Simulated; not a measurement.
## Os: 5 runs along one coordinate

System: Os (P6₃/mmc, 2 atoms in the cell).
Method: Kohn-Sham DFT of a periodic cell, PBEsol, all-electron LAPW, scalar-relativistic, no spin polarisation.

The 5 runs differ only in the geometry, by a strain of the cell at fixed fractional positions. Against run 3, the strain is εxy = η. The structure derives from an entry of the Crystallography Open Database.

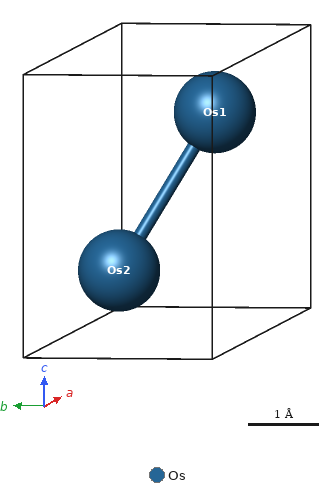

Figure 1. The structure of run 3 (ball-and-stick view of the cell of the calculation, seen at an oblique angle; atoms are numbered from 1 in the order of the input).

### Input of run 3
```yaml
crystal:
  lattice:
    - [2.7341, 0.0, 0.0]
    - [-1.36705, 2.3678000565, 0.0]
    - [0.0, 0.0, 4.3197]
  atoms:
    - { symbol: Os, position: [0.6666666667, 0.3333333333, 0.75] }
    - { symbol: Os, position: [0.3333333333, 0.6666666667, 0.25] }
kpoints:
  mp_grid: { grid: [11, 11, 6] }
scf:
  occupations: { method: fermi_dirac, width: 0.05 }
hamiltonian:
  xc: pbesol
  pseudopotentials: { kind: all_electron, lapw: { basis_error: 0.001 } }
output:
  forces: true
  stress: true
  eigenvalues: true
```

Command:
```bash
dft run input.yaml --threads 1 --pin off --max-ram 3072MiB --backend cpu --events-out ev --progress --plain --runs-dir out
```

Lattice vectors (Å) and fractional positions of run 3:
```
   2.734100    0.000000    0.000000
  -1.367050    2.367800    0.000000
   0.000000    0.000000    4.319700
Os  0.666667  0.333333  0.750000
Os  0.333333  0.666667  0.250000
```

Run 2 differs from it as follows:
```diff
-    - [2.7341, 0.0, 0.0]
-    - [-1.36705, 2.3678000565, 0.0]
+    - [2.7341, -0.027341, 0.0]
+    - [-1.3907280006, 2.3814705565, 0.0]
```

### Results, with one run withheld

| run | strain parameter η (%) | free energy per atom, from the lowest run given (meV) | pressure (GPa) |
| --- | --- | --- | --- |
| 1 | −2.0000 | 17.67 | −2.02 |
| 2 | −1.0000 | ? | ? |
| 3 | 0.0000 | 0.00 | −2.66 |
| 4 | 1.0000 | 4.42 | −2.50 |
| 5 | 2.0000 | 17.67 | −2.02 |

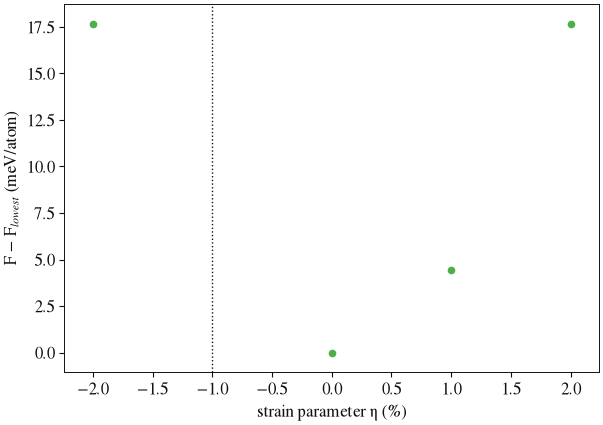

Figure 2. Free energy per atom of the runs given; the dotted line marks run 2.

Estimate the energy of run 2 from the others.

A quadratic polynomial in the coordinate, fitted to the 4 runs given, misses them by under 0.01 meV per atom. With x = η − 0.2500, it reads F = 0.27722 + 2.2088 x + 4.4173 x² (meV per atom). At run 2 it gives 4.42 meV per atom, and the run itself gives 4.42. The fit has its minimum at η = 0.0000 %.

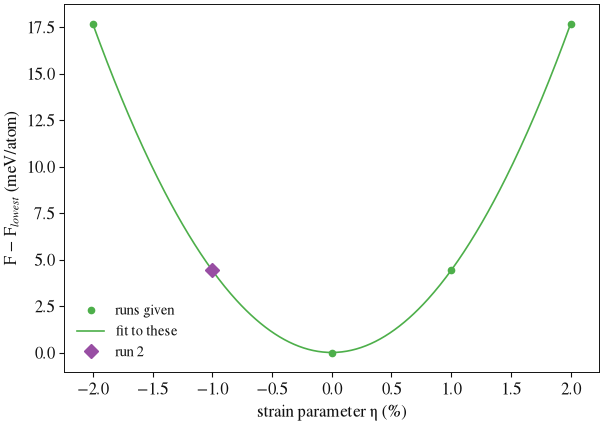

Figure 3. The fit and the withheld run.

### Output, shortened to warnings, some set-up lines, iterations and results (run 2)
```
Basis set: ecut = 297.19444931565874 eV, 313 PW (Γ), exchange–correlation at level 2
Symmetry: 4 space group operations
k-points: 244 of 726
Initial density: superposition of atomic densities (chi_scale 0.1, normalization cell)
[...]
SCF iter   1: F=—  HF=-938585.225448 eV  |F-HF|=—  |Δ(HF+E_count)|=         —  Δρ=2.98e-2  dr2=1.07e-1  ethr=1.33e-4  ⟨swp⟩=3.0  Hψ=74539  notcnv=0
SCF iter   2: F=—  HF=-938584.892003 eV  |F-HF|=—  |Δ(HF+E_count)|=   3.33e-1  Δρ=1.20e-2  dr2=2.26e-2  ethr=1.33e-4  ⟨swp⟩=2.2  Hψ=36169  notcnv=0
SCF iter   3: F=—  HF=-938584.876664 eV  |F-HF|=—  |Δ(HF+E_count)|=   1.53e-2  Δρ=8.11e-3  dr2=1.18e-2  ethr=2.83e-5  ⟨swp⟩=2.0  Hψ=34218  notcnv=0
SCF iter   4: F=—  HF=-938584.874598 eV  |F-HF|=—  |Δ(HF+E_count)|=   2.07e-3  Δρ=4.42e-3  dr2=4.25e-3  ethr=1.47e-5  ⟨swp⟩=2.0  Hψ=34218  notcnv=0
SCF iter   5: F=—  HF=-938584.874582 eV  |F-HF|=—  |Δ(HF+E_count)|=   1.56e-5  Δρ=1.15e-3  dr2=3.48e-4  ethr=4.36e-7  ⟨swp⟩=2.0  Hψ=58188  notcnv=0
SCF iter   6: F=—  HF=-938584.874593 eV  |F-HF|=—  |Δ(HF+E_count)|=   1.04e-5  Δρ=2.58e-4  dr2=1.35e-5  ethr=4.35e-7  ⟨swp⟩=2.0  Hψ=34218  notcnv=0
SCF iter   7: F=—  HF=-938584.874592 eV  |F-HF|=—  |Δ(HF+E_count)|=   1.11e-6  Δρ=6.15e-5  dr2=1.10e-6  ethr=1.68e-8  ⟨swp⟩=2.0  Hψ=34217  notcnv=0
SCF iter   8: F=-938584.874591 eV  HF=-938584.874591 eV  |F-HF|=4.63e-8  |Δ(HF+E_count)|=   2.29e-7  Δρ=1.69e-5  dr2=7.87e-8  ethr=1.37e-9  ⟨swp⟩=2.0  Hψ=34217  notcnv=0
SCF 1 converged in 8 iterations: F = -938584.874591 eV  dr2 = 7.87e-8
SCF converged after 8 iterations
Free energy (F): -938584.874591 eV
Harris-Foulkes:  -938584.874591 eV  (|F-HF|=4.63e-8)
Internal energy: -938584.861528 eV  (E = F + TS)
E sigma→0 (E₀):  -938584.868060 eV
Entropy (-TS):   -0.013064 eV (-6.532 meV/atom)
Fermi energy:    32.535583 eV
--- Per-component energies (eV) ---
  E_band       = -5021.089341
  E_kinetic    = 1058227.498496
  E_xc         = -18249.014576
  E_electrostatic = -1978563.345448  (all electrons and nuclei)
  E_smearing   = -0.013064  (= −TS)
  E_closure    = 0.000000  (closes the sum)
  E_atoms      = -938560.931176  (free atoms, spherical and without spin; not in F)
  Σ components = -938584.874591   (vs F -938584.874591, Δ=0.00e0)
  Basis errors (estimates in eV, not in F): energy 2.2e-4 per atom: plane waves 2.0e-4 (1.0e-4 summed), levels above the bands 1.6e-116, relativity 6.5e-8, radial functions 2.3e-5, core shells 1.3e-6; eigenvalues (radial functions only) 3.7e-6; not estimated: angular momenta, meshes, grids; target …
--- Forces (eV/Å), atoms counted from 1 ---
  atom   1  Os    -0.08106676     0.00071069     0.00000000
  atom   2  Os     0.08106676    -0.00071069    -0.00000000
  max |Σ_I F_I| component: 0.00e0 eV/Å
--- Stress (GPa, compression-positive) ---
       -2.528937       5.082041      -0.000000
        5.082041      -2.388888      -0.000000
       -0.000000      -0.000000      -2.589764
  P = ⅓ Tr σ = -2.5025 GPa (-25.025 kbar)
```

Notes: Spin–orbit coupling is left out, which matters for Os.

Run times: 5 timed runs behind this (PBEsol single point; inputs of 2 atoms) took 92 s to 5.5 min of wall time each (median 4.2 min), on one thread of Intel Xeon at 2.5 GHz (Skylake/Cascade Lake). The hosts were shared, so the times are rough. The program was a development build.
